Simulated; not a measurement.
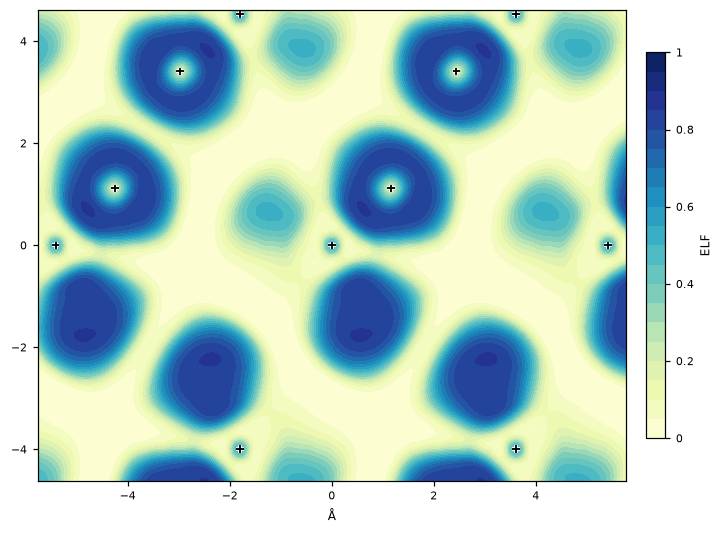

The electron localisation function on a plane through atoms (crosses mark nuclei in the plane).

Level of theory: DFT r2SCAN, scalar-relativistic, plane waves, PAW.

Candidates:
A. Mo, a = 2.71 Å, b = 2.71 Å, c = 2.61 Å, α = 90.00°, β = 90.00°, γ = 120.00°. Space group P6/mmm; a structure from a database of computed crystals, not necessarily the ambient phase; changed on purpose from its base cell (strain -0.015 along x and y, +0.030 along z, atoms carried along); computed without spin polarisation.
B. SiO₂, a = 4.92 Å, b = 4.92 Å, c = 5.41 Å, α = 90.00°, β = 90.00°, γ = 120.00°. Space group P3₂21.
C. FeCo₃, a = 3.28 Å, b = 3.28 Å, c = 3.28 Å, α = 90.00°, β = 90.00°, γ = 90.00°. Space group Pm-3m; a structure from a database of computed crystals, not necessarily the ambient phase; computed pressure about 45 GPa in this cell; computed without spin polarisation.

Which system is this?

Answer. Candidate B: SiO₂ on the (110) plane of the conventional cell, which holds Si and O. Si–O (1.62 Å): the ELF peaks at about 0.85 between the atoms, as expected for a short, strongly polar bond.

Wall times: r2SCAN single point (2 runs), 5.5 to 9.1 s each on 1 to 2 threads; r2SCAN cell relaxation (9 atoms), 26 s on 2 threads. They ran on Intel Xeon 6975P-C (Granite Rapids). The times give a sense of scale, and aren't a controlled comparison. The hosts were shared, so the times are rough. The program was a development build.
